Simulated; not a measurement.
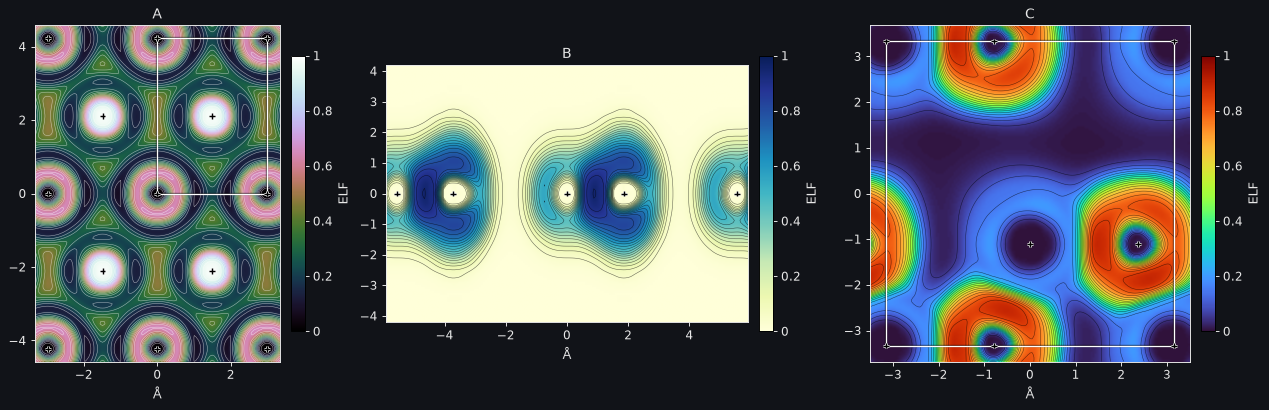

The electron localisation function of 3 systems, each on a plane through atoms (crosses mark nuclei in the plane).

Computed with DFT PBE, scalar-relativistic, plane waves, PAW.

System 1: BP (slab), the (110) plane of the calculation cell, a cut from vacuum to vacuum. 

```
CELL_PARAMETERS angstrom
3.21400 0.00000 0.00000
-1.60700 2.78340 0.00000
0.00000 0.00000 23.80000
ATOMIC_POSITIONS crystal
B 0.33333 0.66667 0.37815
P 0.66667 0.33333 0.37815
```

System 2: ZnS, the (110) plane of the conventional cell. Space group P6₃mc; a structure from a database of computed crystals, not necessarily the ambient phase.

```xyz
4
Lattice="3.8441 0.0000 0.0000 -1.9220 3.3291 0.0000 0.0000 0.0000 6.3046" Properties=species:S:1:pos:R:3 pbc="T T T"
Zn    0.0000    2.2194    0.0017
Zn    1.9221    1.1097    3.1540
S     0.0000    2.2194    2.3625
S     1.9221    1.1097    5.5149
```

System 3: TiCo, the (101̄) plane of the conventional cell. Space group Pm-3m; a structure from a database of computed crystals, not necessarily the ambient phase; spin-polarised.

> Match each panel to its system.

Panel A is system 3, TiCo: the plane holds Ti and Co. Ti–Co (2.59 Å): the ELF is about 0.25 at the midpoint (no shared electron pair shows on this line). Panel B is system 1, BP: the plane holds B and P. B–P (1.86 Å): the ELF peaks at about 0.95 between the atoms (localised, covalent bonding). Panel C is system 2, ZnS: the plane holds Zn and S. Zn–S (2.36 Å): the ELF peaks at about 0.90 in the valence shell of S, 0.8 Å from its nucleus, and is about 0.55 at the midpoint.

Wall times: PBE cell relaxation (2 runs, 2 to 4 atoms), 3.8 to 35 s each on 1 to 4 threads; PBE single point (2 atoms), 19 s on one thread. They ran on Arm Neoverse V2. Launch command of the longest: `dft run input.yaml --threads 1 --pin off --max-ram 2560MiB --backend cpu --events-out ev --progress --plain --runs-dir out`. The times give a sense of scale, and aren't a controlled comparison. The hosts were shared with other jobs. The program was a development build.
